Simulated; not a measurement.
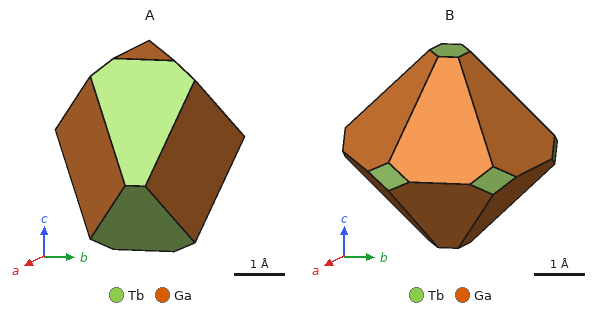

Computed Voronoi cells of the 2 sites of this structure, drawn to one scale and in one orientation; each face has the colour of the neighbour behind it.

TbGa2, space group P6/mmm (No. 191), a = 4.209 Å, b = 4.209 Å, c = 4.095 Å, α = 90.00°, β = 90.00°, γ = 120.00°

| site | Wyckoff | x | y | z |
| --- | --- | --- | --- | --- |
| Tb | 1a | 0.0000 | 0.0000 | 0.0000 |
| Ga | 2d | 0.3333 | 0.6667 | 0.5000 |

Origin: a calculation's input that goes back to an entry of the Crystallography Open Database (an earlier step may have relaxed or displaced it).

Q: Which cell belongs to which site?

A: A is Ga (11 faces above 1 % of the solid angle, 19.3 Å³, facing Ga 52 %, Tb 48 %); B is Tb (12 faces above 1 % of the solid angle, 24.3 Å³, mostly facing Ga).

Timing: the run behind this (3 atoms in its input) needed 20 min on one thread of Arm Neoverse V1. The host was shared with other jobs. The program was a development build.
